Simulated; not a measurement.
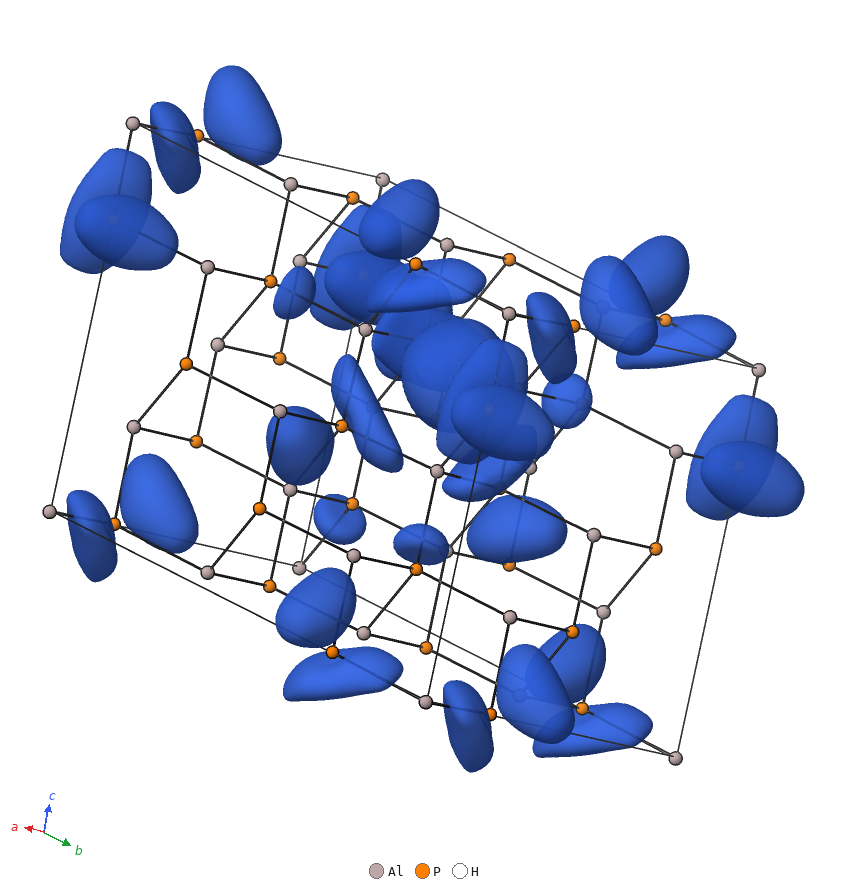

The picture shows: Al16P16H (cell with a defect). Isosurface of the spin density (up minus down) at +0.004 e/Å³ (blue), seen at an oblique angle. Sticks mark near contacts.

Spin-polarised.

Computed with an electronic-structure code, DFT PBE, scalar-relativistic, plane waves, PAW.

The density is the valence pseudo-density of a PAW calculation; it isn't the true density close to the nuclei.

**Which atoms carry the moments, and with what signs?**

The largest spin moments sit on H: +0.4 μB in one cell of 33 atoms: with much of the spin spread outside that site. The cell of the calculation (33 atoms) carries 1.0 μB of net spin moment.

Timing: a run of the PBE relaxation behind this (33 atoms in its input) took 45 s of wall time on 4 threads of Arm Neoverse V1, with a peak memory of 1.5 GiB. The host was shared, and the program was a development build.
